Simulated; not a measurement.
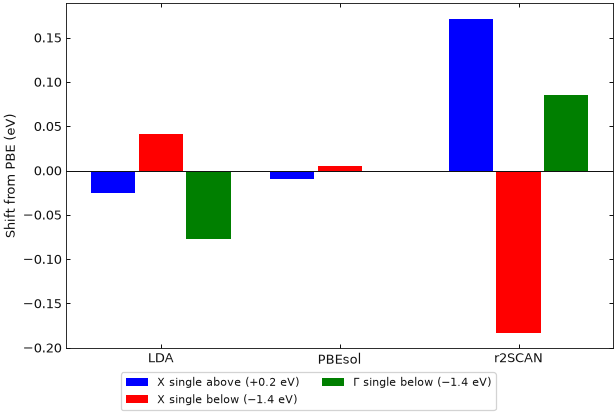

Levels near the Fermi level of Ga, space group P2_1/m (No. 11), 2 atoms in the cell (a = 2.78 Å, b = 3.28 Å, c = 4.21 Å, α = 90.00°, β = 108.61°, γ = 90.00°), a metal, by four methods on one cell, as shifts from PBE. Each level is counted from the Fermi level of its run and named by k point, degeneracy (spin aside) and side; the legend gives its PBE energy. In reduced coordinates of the cell that was run, X is (−0.5, 0, 0).

Which method departs most from PBE, and how?

r2SCAN: it moves X single above by +0.17 eV, X single below by −0.18 eV and Γ single below by +0.08 eV. At these levels the other methods stay within 0.08 eV of PBE.

| method | X single above (eV) | X single below (eV) | Γ single below (eV) |
| --- | --- | --- | --- |
| LDA | 0.19 | −1.36 | −1.52 |
| PBE | 0.22 | −1.40 | −1.44 |
| PBEsol | 0.21 | −1.39 | −1.44 |
| r2SCAN | 0.39 | −1.58 | −1.36 |

Settings. LDA: all-electron LAPW, 10×8×7 k mesh, Fermi-Dirac smearing of 0.05 eV. PBE: all-electron LAPW, 10×8×7 k mesh, Fermi-Dirac smearing of 0.05 eV. PBEsol: all-electron LAPW, 10×8×7 k mesh, Fermi-Dirac smearing of 0.05 eV. r2SCAN: all-electron LAPW, 10×8×7 k mesh, Fermi-Dirac smearing of 0.05 eV. No run carries moments or holds spin-orbit coupling.

This isn't the form of Ga at room conditions, which is orthorhombic. The Fermi levels are those of this mesh and smearing.

Wall times with 2 atoms in the input: PBEsol band structure, 18 s; LDA band structure, 19 s; PBE band structure, 21 s; r2SCAN single point, 27 s. They ran on one thread of AMD EPYC 7R43 (Zen 3) or Intel Xeon 6975P-C (Granite Rapids). Launch command: `dft run input.yaml --threads 1 --pin off --max-ram 3072MiB --backend cpu --events-out ev --progress --plain --runs-dir out`. This isn't a like-for-like benchmark. The hosts were shared with other jobs. The program was a development build.
